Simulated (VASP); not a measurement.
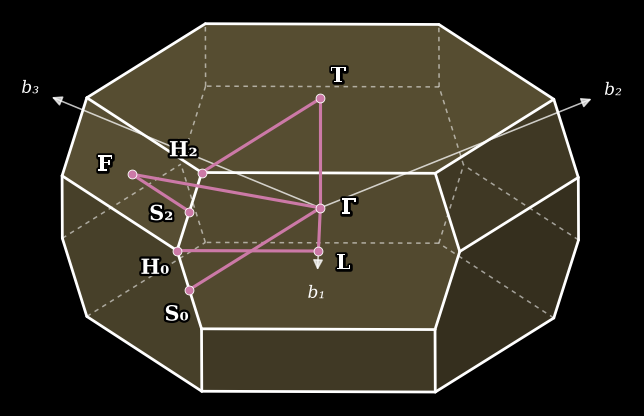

The first Brillouin zone and its special points. Crystal: CsBe2BO3F2, an entry of the Crystallography Open Database, as set up for an electronic-structure calculation. Geometry calculated from the standardised cell; symmetry tolerance 0.002 Å.

Space group No. 155, R32, hexagonal axes; a = 4.458 Å, b = 4.458 Å, c = 21.310 Å, α = 90.00°, β = 90.00°, γ = 120.00°.

Labels and path follow the convention of Hinuma et al. (2017), as computed by seekpath; the arrows show the directions of the reciprocal primitive vectors b₁, b₂, b₃, in which coordinates are given; lengths include the factor 2π.

**List the special points with their coordinates and distances from Γ.**

```
point     k₁      k₂     k₃  length of k (1/Å)
    Γ      0       0      0              0.000
    T    1/2     1/2    1/2              0.442
    L    1/2       0      0              0.827
    F    1/2       0    1/2              0.866
   S₀  0.344  −0.344      0              0.971
   S₂  0.656       0  0.344              0.971
   H₀    1/2  −0.189  0.189              0.983
   H₂  0.811   0.189    1/2              0.983
```

**What is the zone's volume?**

(2π)³ over the primitive cell's volume of 122.23 Å³: 2.03 Å⁻³.

The PBE single point behind this (9 atoms in its input) took 5.3 min of wall time on one MPI rank of AMD EPYC 9R45 (Zen 5). Launch command: `mpirun -np 1 vasp_std > vasp.out`. The host was shared, so the time is rough.
